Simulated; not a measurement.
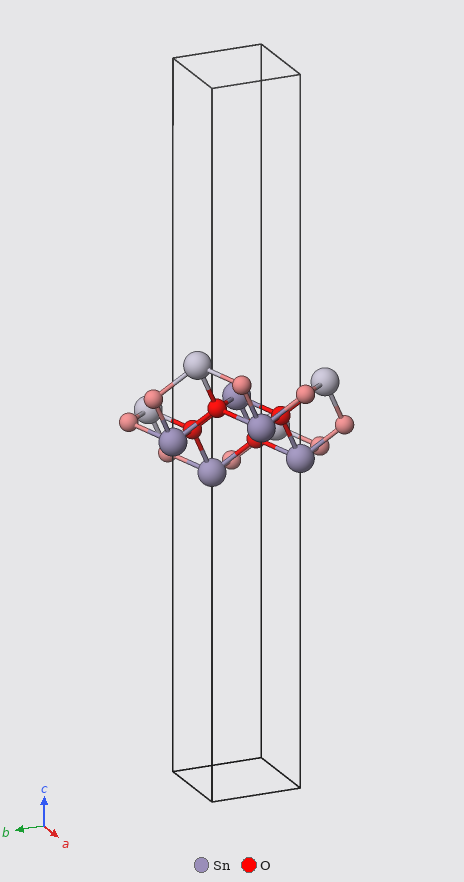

Ball-and-stick model, viewed from a general direction. The lines enclose the simulation cell; boundary atoms appear with their images. Bonded neighbours in the next cells are drawn too, in fainter colours.

Summary of the structure:

The formula is SnO. It has 4 atoms to the cell (2 Sn, 2 O). Each Sn atom is coordinated by four O. O is coordinated by four Sn in a distorted tetrahedral arrangement. The contacts within bonding distance build SnO layers parallel to (001).

The initial geometry was a structure based on an entry of the Crystallography Open Database, from which a slab or single sheet was cut. The cell was then strained or its atoms displaced on purpose. The atoms were relaxed in a fixed cell with the program, DFT PBE+D3(BJ), scalar-relativistic, plane waves, PAW.

Time and hardware: the PBE+D3(BJ) relaxation behind this (4 atoms in its input) took 12 s of wall time on 2 threads of AMD EPYC 9R45 (Zen 5), with a peak memory of 0.74 GiB. The host was shared with other jobs. The program was a development build.
